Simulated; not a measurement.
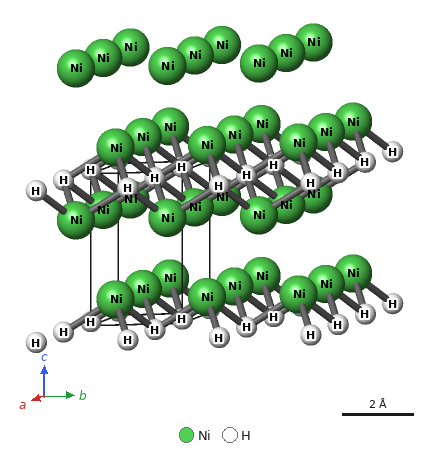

This is the input geometry for a relaxation of crystalline Ni$_{2}$H (set up in P3m1) (coarse preliminary run). Style: ball-and-stick. Shown: the cell of the calculation, repeated 3 × 3 × 2 with one cell outlined, slightly off an axis.

Computed with DFT LDA, scalar-relativistic, plane waves, PAW.

Input file:
```yaml
crystal:
  lattice:
    - [2.6600010505, 0.0, 0.0]
    - [-1.3300005252, 2.3036284838, 0.0]
    - [0.0, 0.0, 4.33]
  atoms:
    - { symbol: Ni, position: [0.6666666667, 0.3333333333, 0.803], spin: 0.16 }
    - { symbol: Ni, position: [0.3333333333, 0.6666666667, 0.254], spin: 0.16 }
    - { symbol: H, position: [0.0, 0.0, 0.027] }
basis:
  ecutwfc: 420
kpoints:
  mp_grid: { grid: [12, 12, 6] }
hamiltonian:
  xc: lda
scf:
  occupations: { method: gaussian, width: 0.1 }
output:
  forces: true
  stress: true
  eigenvalues: true
  populations: true
magnetization:
  spin_polarized: true
relax:
  adjacent_minimum: "off"
  f_tol: 0.05
  max_steps: 80
  cell: { stress_tol: 0.5 }
```

Launched with:
```bash
dft run input.yaml --threads 1 --pin off --max-ram 3072MiB --backend cpu --events-out ev --progress --plain --runs-dir out
```

What does the optimiser find from here?

Ni1 moves most relative to the cell: 0.14 Å along −c. H stays in place. The volume changes by −16.9 %, with a = b 2.660 → 2.485 Å (−6.6 %), c 4.330 → 4.123 Å (−4.8 %). Some distances before and after: Ni1–Ni2 2.830 → 2.445 Å, Ni1–H3 1.816 → 1.791 Å. Bond angles that change, for instance: Ni1–H3–Ni1 94.1° → 87.9°, Ni1–H3–Ni2 86.1° → 92.1°, H3–Ni2–H3 93.7° → 87.9°. Within 0.06 Å the space group is P-3m1 at the start and P-3m1 at the end; at a tighter tolerance it can be lower. Over 4 accepted moves (6 points after the start) the energy falls by 210 meV per atom. Largest force component: 1.1 eV/Å at the start, 0.01 eV/Å at the end. The pressure goes from −22.21 to −0.15 GPa. The line search rejected the trial step at point 2 of the run, counted from 0. At 1 point the geometry stayed and the basis and grid were re-selected for the new cell (energy shift of 1.2 meV per atom at most each time). The program noted that the starting moments weren't kept. The run may lie on a higher electronic state than the lowest, so the end point isn't shown to be the ground-state structure. Cost: 2.6 min on 1 thread of Arm Neoverse V2, on a shared host, peak memory 0.41 GiB.

Step by step:

| step | E − E(0), meV/atom | largest force component, eV/Å | pressure, GPa | volume, Å³/atom | note |
| --- | --- | --- | --- | --- | --- |
| 0 | 0.00 | 1.1066 | -22.21 | 8.844 |  |
| 1 | -156.76 | 0.9943 | -12.43 | 7.919 |  |
| 2 | -122.45 | 2.1329 | 26.94 | 6.784 | rejected |
| 3 | -203.51 | 0.4852 | -4.93 | 7.527 |  |
| 4 | -211.56 | 0.0125 | 0.51 | 7.334 |  |
| 5 | -211.56 | 0.0115 | -0.10 | 7.352 |  |
| 6 | -210.38 | 0.0102 | -0.15 | 7.352 | same geometry, new basis |

The end point in the same view:

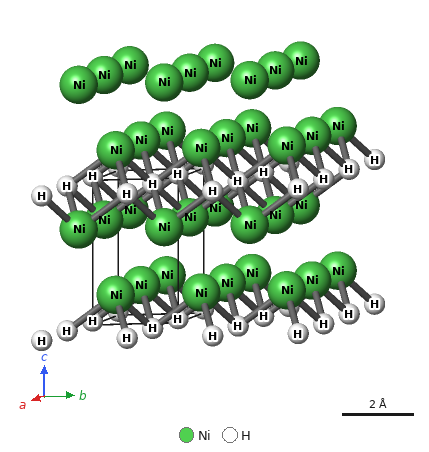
